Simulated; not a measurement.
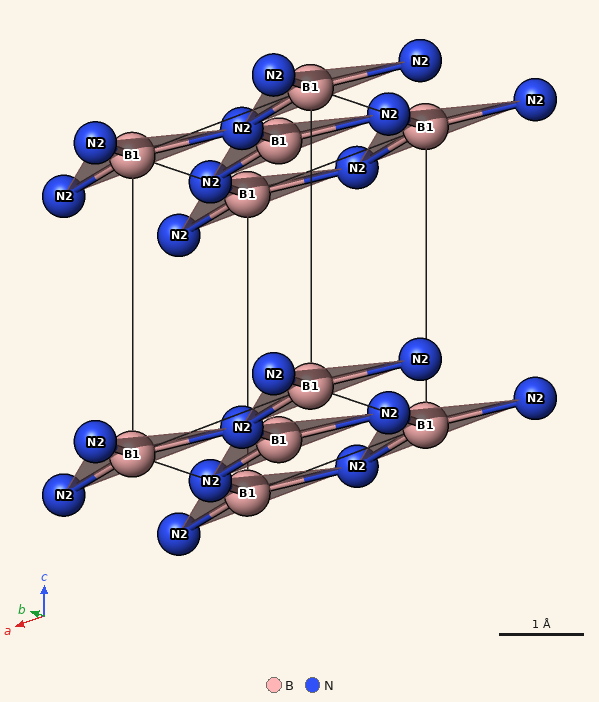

The structure as given in the input (polyhedral view of the cell 2 times as large as that of the calculation, set on its symmetry axes, seen at an oblique angle; polyhedra are completed across the faces of the cell; atoms are numbered from 1 in the order of the input).

## What a change does: single-point calculation on BN

System: BN (C2, 2 atoms in the cell).
Method of run A: DFT PBE, scalar-relativistic, plane waves, PAW, no spin polarisation.

The structure derives from a Materials Project entry. Text and figures count atoms from 1; the logs count them from 0 in places.

The input, run A:
```yaml
crystal:
  lattice:
    - [0.0426428531, 3.4268076397, 2.0625737396]
    - [1.1872856937, 0.0152699116, 2.0625737396]
    - [1.2299285469, 3.4420775514, 0.0]
  atoms:
    - { symbol: B, position: [-0.0068762661, -0.0068762661, 1.0068762661] }
    - { symbol: "N", position: [0.6735762561, 0.6735762561, 0.3264237439] }
basis:
  ecutwfc: 420
kpoints:
  mp_grid: { grid: [12, 12, 12] }
hamiltonian:
  xc: pbe
scf:
  occupations: { method: gaussian, width: 0.02 }
output:
  forces: true
  stress: true
  eigenvalues: true
```

Launched with:
```bash
dft run input.yaml --threads 1 --pin off --max-ram 1331MiB --backend cpu --events-out ev --progress --plain --runs-dir out
```

Hardware: 1 thread of an x86-64 CPU, shared host.

Output, shortened to warnings, some set-up lines, iterations and results (run A):
```
Basis set: ecut = 420 eV, 317 PW (Γ), exchange–correlation on 54×32×50 points (8 copies of the dense FFT grid, shifted against one another)
Symmetry: 2 space group operations
k-points: 476 of 1728 (time reversal used)
Initial density: superposition of atomic densities (neutral atoms: chi_scale 0, normalization atom), corrected by the library's trained network
[...]
SCF iter   1: F=—  HF=-541.914511 eV  |F-HF|=—  |Δ(HF+E_count)|=         —  Δρ=4.59e-3  dr2=1.92e-3  ethr=1.77e-3  ⟨swp⟩=5.0  Hψ=26168  notcnv=0
SCF iter   2: F=—  HF=-541.915191 eV  |F-HF|=—  |Δ(HF+E_count)|=   6.79e-4  Δρ=1.89e-3  dr2=2.38e-4  ethr=2.39e-5  ⟨swp⟩=3.0  Hψ=11377  notcnv=0
SCF iter   3: F=—  HF=-541.915453 eV  |F-HF|=—  |Δ(HF+E_count)|=   2.62e-4  Δρ=4.72e-4  dr2=1.97e-5  ethr=2.98e-6  ⟨swp⟩=2.1  Hψ=7237  notcnv=0
SCF iter   4: F=—  HF=-541.915466 eV  |F-HF|=—  |Δ(HF+E_count)|=   1.36e-5  Δρ=1.34e-4  dr2=1.45e-6  ethr=2.46e-7  ⟨swp⟩=2.3  Hψ=5715  notcnv=0
SCF iter   5: F=-541.915469 eV  HF=-541.915469 eV  |F-HF|=6.55e-8  |Δ(HF+E_count)|=   2.32e-6  Δρ=2.15e-5  dr2=3.94e-8  ethr=1.81e-8  ⟨swp⟩=2.3  Hψ=5532  notcnv=0
SCF iter   6: F=-541.915469 eV  HF=-541.915469 eV  |F-HF|=1.08e-9  |Δ(HF+E_count)|=   7.48e-8  Δρ=2.50e-6  dr2=3.85e-10  ethr=4.92e-10  ⟨swp⟩=2.2  Hψ=13344  notcnv=0
SCF 1 converged in 6 iterations: F = -541.915469 eV  dr2 = 3.85e-10
SCF converged after 6 iterations
Free energy (F): -541.915469 eV
Harris-Foulkes:  -541.915469 eV  (|F-HF|=1.08e-9)
Internal energy: -541.915469 eV  (E = F + TS)
E sigma→0 (E₀):  -541.915469 eV
Fermi energy:    7.250676 eV
--- Per-component energies (eV) ---
  E_band       = -17.244686
  E_kinetic    = 191.801551
  E_local      = -383.224004  (includes V_loc(G=0)·N_el)
  E_nonlocal   = 59.946460
  E_hartree    = 127.582340
  E_xc         = -94.169094
  E_vxc        = -116.926876  (∫ρ·V_xc dr)
  E_paw        = -207.871217  (= ΣΔE_a)
  E_vpaw       = -24.006687  (= ΣTr[D̂ρ^β])
  E_aug_tail   = 0.000107  (compensation charges beyond the density's cutoff)
  E_ewald      = -235.981611
  E_smearing   = -0.000000  (= −TS)
  E_closure    = -0.000000  (closes the sum)
  Σ components = -541.915469   (vs F -541.915469, Δ=0.00e0)
--- Forces (eV/Å), atoms counted from 1 ---
  atom   1  B     -0.00000000    -0.00000000     3.78210093
  atom   2  N      0.00000000     0.00000000    -3.78210240
  max |Σ_I F_I| component: 1.47e-6 eV/Å
--- Stress (GPa, compression-positive) ---
       60.527015       0.594552      -0.000000
        0.594537       2.385898      -0.000000
       -0.000000      -0.000000      87.393098
  P = ⅓ Tr σ = 50.1020 GPa (501.020 kbar)
```

The input of run B differs as follows (lines with − go, lines with + come):
```diff
-    - [0.0426428531, 3.4268076397, 2.0625737396]
-    - [1.1872856937, 0.0152699116, 2.0625737396]
-    - [1.2299285469, 3.4420775514, 0.0]
+    - [0.0, 3.637505278, 2.2193554236]
+    - [1.2998199358, 0.0, 2.2193554236]
+    - [1.2998199358, 3.637505278, 0.0]
-  xc: pbe
+  xc: pbesol
```

Predict how the results change.

The total energies belong to different methods, so their difference says nothing on which is more stable or more accurate. The gap on the mesh goes from 3.65 to 3.41 eV. The pressure goes from 50.10 to −15.95 GPa. The largest force goes from 3.782 to 2.330 eV/Å. The volume per atom goes from 8.39 to 10.49 Å³. The functional changes from PBE to PBEsol. The number of SCF iterations is the same. The irreducible k-points go from 476 to 280. The plane waves at Γ go from 317 to 423.

Output, shortened to warnings, some set-up lines, iterations and results (run B):
```
Basis set: ecut = 420 eV, 423 PW (Γ), exchange–correlation on 60×36×54 points (8 copies of the dense FFT grid, shifted against one another)
Symmetry: 4 space group operations
k-points: 280 of 1728 (time reversal used)
Initial density: superposition of atomic densities (neutral atoms: chi_scale 0, normalization atom), corrected by the library's trained network
[...]
SCF iter   1: F=—  HF=-533.598300 eV  |F-HF|=—  |Δ(HF+E_count)|=         —  Δρ=9.51e-3  dr2=1.63e-2  ethr=1.77e-3  ⟨swp⟩=4.8  Hψ=15078  notcnv=0
SCF iter   2: F=—  HF=-533.595158 eV  |F-HF|=—  |Δ(HF+E_count)|=   3.14e-3  Δρ=3.73e-3  dr2=2.23e-3  ethr=2.04e-4  ⟨swp⟩=2.9  Hψ=6486  notcnv=0
SCF iter   3: F=—  HF=-533.594592 eV  |F-HF|=—  |Δ(HF+E_count)|=   5.66e-4  Δρ=1.09e-3  dr2=1.33e-4  ethr=2.79e-5  ⟨swp⟩=2.2  Hψ=4221  notcnv=0
SCF iter   4: F=—  HF=-533.594647 eV  |F-HF|=—  |Δ(HF+E_count)|=   5.51e-5  Δρ=1.11e-4  dr2=1.36e-6  ethr=1.66e-6  ⟨swp⟩=2.8  Hψ=3684  notcnv=0
SCF iter   5: F=—  HF=-533.594650 eV  |F-HF|=—  |Δ(HF+E_count)|=   2.80e-6  Δρ=2.24e-5  dr2=3.01e-8  ethr=1.69e-8  ⟨swp⟩=2.8  Hψ=3291  notcnv=0
SCF iter   6: F=-533.594650 eV  HF=-533.594650 eV  |F-HF|=2.49e-10  |Δ(HF+E_count)|=   1.27e-7  Δρ=1.15e-6  dr2=1.67e-10  ethr=3.77e-10  ⟨swp⟩=2.2  Hψ=8000  notcnv=0
SCF 1 converged in 6 iterations: F = -533.594650 eV  dr2 = 1.67e-10
SCF converged after 6 iterations
Free energy (F): -533.594650 eV
Harris-Foulkes:  -533.594650 eV  (|F-HF|=2.49e-10)
Internal energy: -533.594650 eV  (E = F + TS)
E sigma→0 (E₀):  -533.594650 eV
Fermi energy:    5.006406 eV
--- Per-component energies (eV) ---
  E_band       = -29.193821
  E_kinetic    = 178.437444
  E_local      = -383.325547  (includes V_loc(G=0)·N_el)
  E_nonlocal   = 57.187240
  E_hartree    = 126.549273
  E_xc         = -90.057884
  E_vxc        = -112.162640  (∫ρ·V_xc dr)
  E_paw        = -198.442184  (= ΣΔE_a)
  E_vpaw       = -22.428985  (= ΣTr[D̂ρ^β])
  E_aug_tail   = 0.000099  (compensation charges beyond the density's cutoff)
  E_ewald      = -223.985901
  E_core_change = 0.042810  (= ΣΔE_core)
  E_smearing   = -0.000000  (= −TS)
  E_closure    = 0.000000  (closes the sum)
  Σ components = -533.594650   (vs F -533.594650, Δ=0.00e0)
--- Forces (eV/Å), atoms counted from 1 ---
  atom   1  B      0.00000000     0.00000000     2.32977898
  atom   2  N      0.00000000     0.00000000    -2.32978423
  max |Σ_I F_I| component: 5.25e-6 eV/Å
--- Stress (GPa, compression-positive) ---
      -31.677024       0.000000       0.000000
        0.000000      -0.118408       0.000000
        0.000000       0.000000     -16.054811
  P = ⅓ Tr σ = -15.9501 GPa (-159.501 kbar)
```

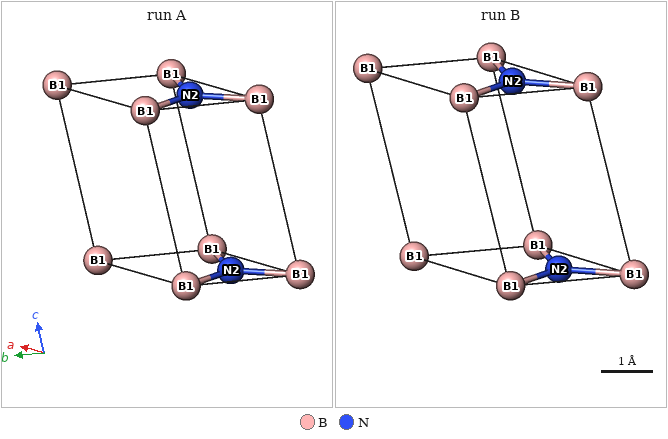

The two input geometries at one scale (ball-and-stick view of the reduced cell, seen at an oblique angle). The atoms keep their places relative to the cell (all moves are under 0.005 Å). The drawn cell changes as follows: a 2.375 → 2.600 Å (+9.5 %), b 2.380 → 2.572 Å (+8.1 %), c 3.598 → 3.863 Å (+7.3 %), α 81.2° → 80.2°, β 72.2° → 70.3°, γ 60.1° → 59.6°; the volume changes by +25.1 %. Among the contacts that change: B1–N2 1.401 → 1.527 Å.

The two runs side by side:

| quantity | run A | run B |
| --- | --- | --- |
| outcome | converged | converged |
| free energy per atom (eV) | −270.9577 | −266.7973 |
| gap on the mesh (eV) | 3.65 | 3.41 |
| pressure (GPa) | 50.10 | −15.95 |
| volume per atom (Å³) | 8.39 | 10.49 |
| largest force (eV/Å) | 3.782 | 2.330 |
| SCF iterations | 6 | 6 |
| irreducible k-points | 476 | 280 |
| plane waves at Γ | 317 | 423 |
| wall time (shared host) | 4.4 s | 5.8 s |
